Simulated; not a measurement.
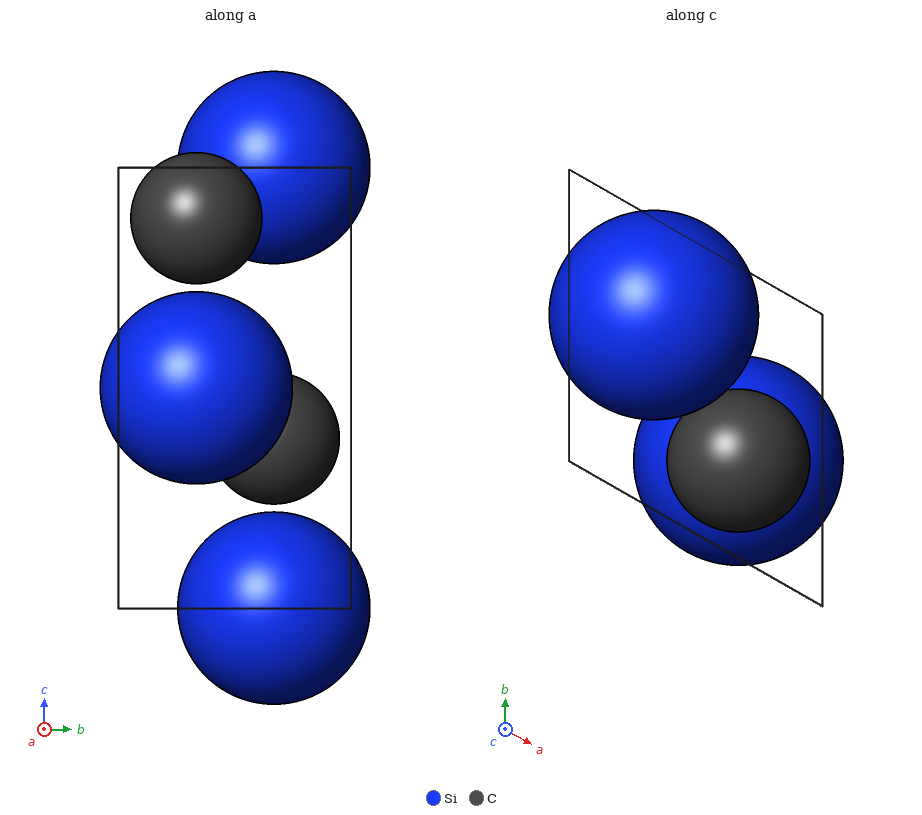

Structure drawing (space-filling), viewed along the a axis and along the c axis. Thin lines show the unit cell, with boundary atoms drawn in all their periodic places.

SiC, a = 3.08 Å, b = 3.07 Å, c = 5.05 Å, α = 90.00°, β = 90.00°, γ = 119.78°.

Run with DFT PBE, scalar-relativistic, plane waves, PAW and these settings: a basis cut at 420 eV, Brillouin-zone sampling on a 12×12×6 mesh, Gaussian smearing of 0.05 eV, no spin polarisation.

Question: Is the electronic structure metallic or gapped?

Answer: A semiconductor at this level, with a gap of 2.33 eV on the k-mesh (the true edges may lie between mesh points, so the gap can be somewhat smaller).

Question: What pressure does the calculation give for this cell?

Answer: The computed pressure is 3.7 GPa (compressed: it would expand). The stress isn't hydrostatic: its largest component is 5.3 GPa in size.

Starting structure: a structure as deposited in the Crystallography Open Database. The cell was then strained or its atoms displaced on purpose. A calculation with the program used it as input.

At this level of theory the run's own cell isn't at rest (forces up to 0.8 eV/Å), so its distances can differ from those at equilibrium, the more so the softer the solid.

Timing: the PBE single point behind this (4 atoms in its input) took 11 s of wall time on one thread of Intel Xeon Platinum 8488C (Sapphire Rapids), with a peak memory of 0.51 GiB. The command was `dft run input.yaml --threads 1 --pin off --max-ram 2560MiB --backend cpu --events-out ev --progress --plain --runs-dir out`. The host was shared, and the program was a development build.
